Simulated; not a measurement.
CaZn₂Sb₂: several calculations on one system

Part 1: Relaxation

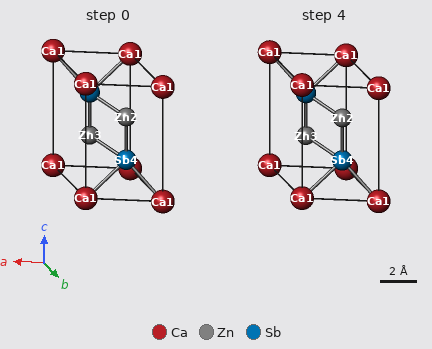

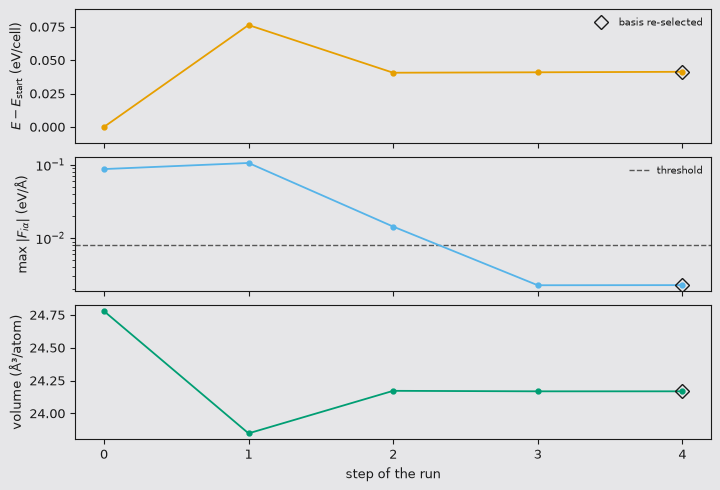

First and last geometry of a relaxation of a crystal of CaZn2Sb2 (set up in P-3m1), with the history of the run. The picture is a ball-and-stick view of the cell of the calculation, seen from a free direction.

Case: relaxed at 3 GPa.

Method: DFT r2SCAN, scalar-relativistic, plane waves, PAW.

The input:
```yaml
crystal:
  lattice:
    - [4.3990246524, 0.0, 0.0]
    - [-2.1995123262, 3.8096671009, 0.0]
    - [0.0, 0.0, 7.392875302]
  atoms:
    - { symbol: Ca, position: [0.0, 0.0, 0.0] }
    - { symbol: Zn, position: [0.3333333333, 0.6666666667, 0.6321758172] }
    - { symbol: Zn, position: [0.6666666667, 0.3333333333, 0.3678241828] }
    - { symbol: Sb, position: [0.3333333333, 0.6666666667, 0.2589013545] }
    - { symbol: Sb, position: [0.6666666667, 0.3333333333, 0.7410986455] }
basis:
  ecutwfc: 500
kpoints:
  mp_grid: { grid: [12, 12, 6] }
hamiltonian:
  xc: r2scan
scf:
  occupations: { method: gaussian, width: 0.01 }
output:
  forces: true
  stress: true
  eigenvalues: true
  write_density: true
  write_potential: true
  elf: true
  volumetric_format: npy
relax:
  adjacent_minimum: "off"
  f_tol: 0.008
  max_steps: 50
  cell: { stress_tol: 0.08, p_target: 3.0 }
```

Run as
```bash
dft run input.yaml --threads 1 --pin off --max-ram 2560MiB --backend cpu --events-out ev --progress --plain --runs-dir out
```

Q: Read the history and describe the run.

A: It converged. The largest moves relative to the cell, 0.023 Å, are those of Sb4 and Sb5. Sb5 goes along +c. Largest moves by element: Sb 0.023 Å, Zn 0.006 Å. Ca stays in place. The volume changes by −2.5 %, with a = b 4.399 → 4.372 Å (−0.6 %), c 7.393 → 7.299 Å (−1.3 %). Some distances before and after: Ca1–Sb4 3.180 → 3.139 Å, Zn2–Sb4 2.760 → 2.742 Å, Zn2–Sb5 2.664 → 2.655 Å. The space group stays P-3m1 (No. 164). Over 3 accepted moves (4 points after the start) the energy rises by 41.3 meV per cell of the calculation. With the target pressure of 3 GPa, the enthalpy E + pV changes by −15.9 meV per cell of the calculation. Largest force component: 0.088 eV/Å at the start, 0.0023 eV/Å at the end. Pressure: 1.62 GPa at the start and 2.99 GPa at the end. The SCF was repeated once at an unchanged geometry on a basis and grid sized afresh for the cell, which shifted the energy by 0.4 meV per cell of the calculation at most. Cost: 6.1 min on 1 thread of Arm Neoverse V1 (shared host), peak memory 0.97 GiB.

Part 2: Relaxation

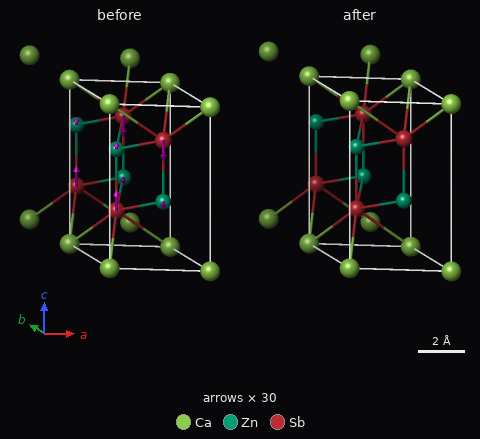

The structure of crystalline CaZn2Sb2 (set up in P-3m1) before (left) and after (right) a relaxation, at one scale. The purple arrows give the displacements (the part carried along by the change of the cell is left out), 30 times their true length.

Style: ball-and-stick. Shown: the cell of the calculation, repeated 1 × 2 × 1 with one cell outlined, slightly off an axis.

Case: relaxed at -3 GPa.

Theory: DFT r2SCAN, scalar-relativistic, plane waves, PAW.

The input:
```yaml
crystal:
  lattice:
    - [4.4828130888, 0.0, 0.0]
    - [-2.2414065444, 3.8822300153, 0.0]
    - [0.0, 0.0, 7.5336877573]
  atoms:
    - { symbol: Ca, position: [0.0, 0.0, 0.0] }
    - { symbol: Zn, position: [0.3333333333, 0.6666666667, 0.6321758172] }
    - { symbol: Zn, position: [0.6666666667, 0.3333333333, 0.3678241828] }
    - { symbol: Sb, position: [0.3333333333, 0.6666666667, 0.2589013545] }
    - { symbol: Sb, position: [0.6666666667, 0.3333333333, 0.7410986455] }
basis:
  ecutwfc: 500
kpoints:
  mp_grid: { grid: [12, 12, 6] }
hamiltonian:
  xc: r2scan
scf:
  occupations: { method: gaussian, width: 0.01 }
output:
  forces: true
  stress: true
  eigenvalues: true
relax:
  adjacent_minimum: "off"
  f_tol: 0.008
  max_steps: 50
  cell: { stress_tol: 0.08, p_target: -3.0 }
```

Run as
```bash
dft run input.yaml --threads 1 --pin off --max-ram 2560MiB --backend cpu --events-out ev --progress --plain --runs-dir out
```

Q: Summarise the run.

A: The energy rises by 15.1 meV per atom in 2 accepted moves (3 points after the start). With the target pressure of -3 GPa, the enthalpy E + pV changes by −5.8 meV per atom. The largest force component goes from 0.079 to 0.0022 eV/Å. Pressure: −1.43 GPa at the start and −3.01 GPa at the end. The SCF was repeated once at an unchanged geometry on a basis and grid sized afresh for the cell, which shifted the energy by 0.2 meV per atom at most. The largest moves relative to the cell, 0.032 Å, are those of Sb4 and Sb5. Sb5 goes along −c. By element the largest moves are Sb 0.032 Å, Zn 0.011 Å. Ca stays in place. The volume changes by +4.2 %, with a = b 4.483 → 4.533 Å (+1.1 %), c 7.534 → 7.680 Å (+1.9 %). Near-neighbour distances that change, for instance: Ca1–Sb4 3.241 → 3.306 Å, Zn2–Sb4 2.812 → 2.846 Å, Zn2–Sb5 2.715 → 2.735 Å. The space group stays P-3m1 (No. 164). The run took 5.3 min on 1 thread of Arm Neoverse V1, with other jobs on the host, peak memory 1 GiB.

Part 3: A change

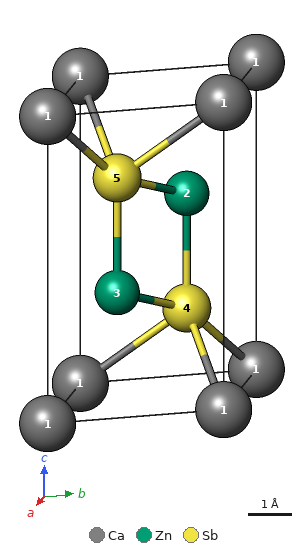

This is crystalline CaZn2Sb2 (set up in P-3m1). Style: ball-and-stick. Shown: the cell of the calculation, slightly off an axis.

These are results of DFT r2SCAN, scalar-relativistic, plane waves, PAW, not measurements. Settings: plane-wave cutoff 500 eV; k-point mesh 12 × 12 × 6; occupations gaussian; smearing width 0.01 eV; no spin polarisation.

The variant: The crystal is put under a hydrostatic pressure of −3 GPa. Cell and atoms are relaxed at that pressure.

Input file:

The input is the one shown above.

**What does the calculation give for the changed structure?**

Cell: a = b 4.441 → 4.533 Å (+2.1 %), c 7.463 → 7.680 Å (+2.9 %). Volume +7.2 %. The largest moves relative to the cell, 0.032 Å, are those of Sb4 and Sb5. Sb5 goes along −c. By element the largest moves are Sb 0.032 Å, Zn 0.011 Å. Ca stays in place. Some distances before and after: Ca–Sb 3.210 → 3.306 Å, Sb–Zn 2.786 → 2.846 Å, Sb–Zn 2.690 → 2.735 Å. The space group stays P-3m1 (No. 164). The energy rises by 18.5 meV per atom. Pressure: 0.0 GPa before, −3.0 GPa after.

The changed structure in the same view:

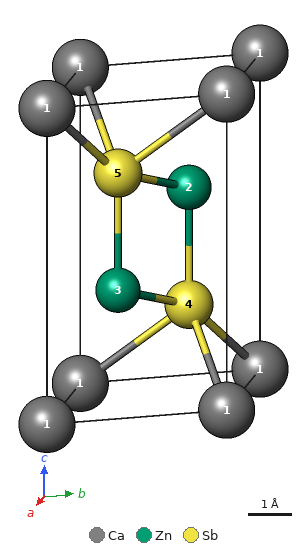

Part 4: Series

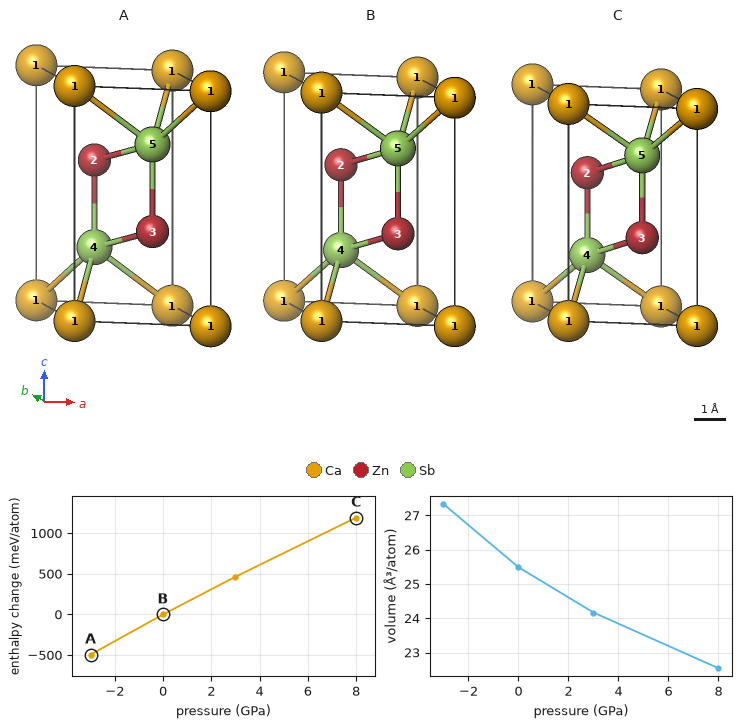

Members of a series of calculations on crystalline CaZn2Sb2 (set up in P-3m1), marked on the first curve. Style: ball-and-stick. Shown: the cell of the calculation, slightly off an axis.

The calculation used DFT r2SCAN, scalar-relativistic, plane waves, PAW. Settings: plane-wave cutoff 500 eV; k-point mesh 12 × 12 × 6; occupations gaussian; smearing width 0.01 eV; no spin polarisation.

### Describe the series.

The structure is relaxed at several pressures. A (pressure −3.0 GPa): enthalpy change −493 meV/atom, volume 27.34 Å³ per atom. B (pressure 0.0 GPa): enthalpy change 0.0 meV/atom, volume 25.49 Å³ per atom. C (pressure 8.0 GPa): enthalpy change 1192 meV/atom, volume 22.54 Å³ per atom. The rest compares A with C. The drawn cell changes as follows: a = b 4.533 → 4.284 Å (−5.5 %), c 7.680 → 7.092 Å (−7.6 %); the volume changes by −17.5 %. Among the bonded contacts that change: Ca–Sb 3.306 → 3.050 Å, Sb–Zn 2.846 → 2.687 Å, Sb–Zn 2.735 → 2.610 Å.
